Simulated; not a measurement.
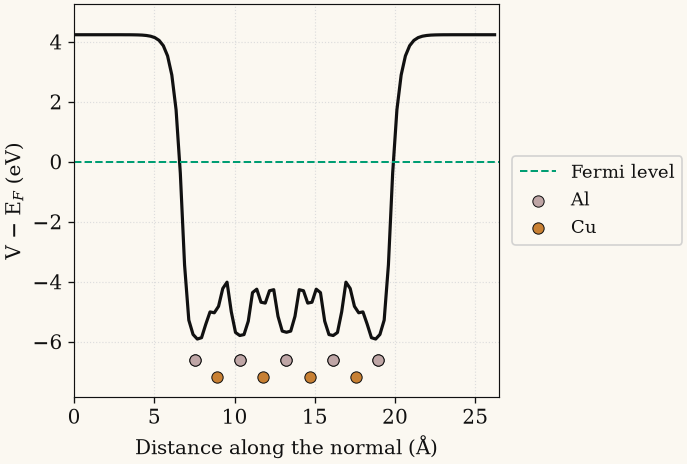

What does the plot show?

Plane-averaged electrostatic potential energy of an electron across the slab; circles at the bottom mark the heights of the atoms (positions after relaxation). System: a (001) slab cut from Al₂Cu (Fm-3m), of composition Al₅Cu₂ (not the bulk's), ended by Al planes, 14 atoms in the cell. Method: DFT r2SCAN, scalar-relativistic, plane waves, PAW, no spin polarisation, 9×9×1 k mesh, 500 eV cutoff, Gaussian smearing of 0.1 eV.

The work function is 4.24 eV, the same on both faces. The two vacuum levels agree, so the slab has no net dipole along its normal. The outermost atoms are 11.4 Å apart, which leaves 15.1 Å of vacuum in a cell 26.5 Å high.

Run time: the r2SCAN relaxation behind this (14 atoms in its input) took 74 s of wall time on 2 threads of AMD EPYC 9R45 (Zen 5), with a peak memory of 1.8 GiB. The host was shared, and the program was a development build.
